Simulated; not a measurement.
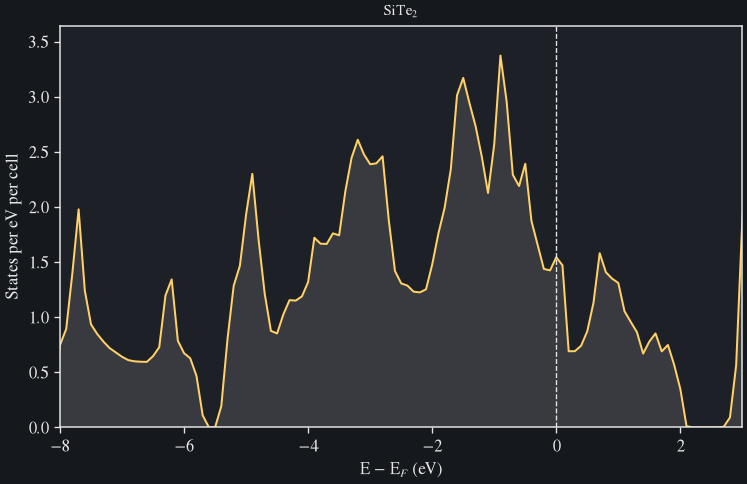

Density of states. Energies are counted from the Fermi level.

Input of the run:

```yaml
crystal:
  lattice:
    - [3.8004703723, 0.0, 0.0]
    - [-1.9002351861, 3.2913038887, 0.0]
    - [0.0, 0.0, 7.0790864]
  atoms:
    - { symbol: Te, position: [0.6666666667, 0.3333333333, 0.2265916] }
    - { symbol: Te, position: [0.3333333333, 0.6666666667, 0.7734084] }
    - { symbol: Si, position: [0.0, 0.0, 0.0] }
hamiltonian:
  xc: pbesol
  pseudopotentials: { kind: paw }
kpoints:
  mp_grid: { grid: [8, 8, 4] }
scf:
  occupations: { method: fermi_dirac, width: 0.05 }
  n_extra_bands: 7
output:
  forces: true
  stress: true
  eigenvalues: true
  dos: { projected: false, de: 0.05, nscf_kmesh: { grid: [12, 12, 6] } }
```

System: CdI2-type SiTe₂, space group P-3m1 (No. 164), 3 atoms in the cell.

Method: PBEsol, built-in PAW, no spin polarisation, no spin-orbit coupling, 8×8×4 k mesh in the self-consistent step, 420 eV cutoff, Fermi-Dirac smearing of 0.05 eV.

### What is the density of states at the Fermi level?

It is a metal. The density of states is about 1.5 per eV and cell at the Fermi level (mean within 0.1 eV) and changes fast nearby: within 0.3 eV it runs from 0.69 to 1.7 per eV and cell.

The density of states comes from the program's own step for it, whose mesh and broadening can differ from those of the self-consistent step. Spin-orbit coupling is left out, which matters for Te. The PAW data sets were made with another functional. The cell comes from a database of computed structures, and whether it is the stable form of this composition wasn't checked.

Timing: the run behind this (3 atoms in its input) needed 3.6 s (wall time) on 2 threads of Arm Neoverse V2, with a peak memory of 0.37 GiB. Launch command: `dft run input.yaml --threads 2 --pin off --max-ram 5632MiB --backend cpu --events-out ev --progress --plain --runs-dir out`. The host was shared, and the program was a development build.
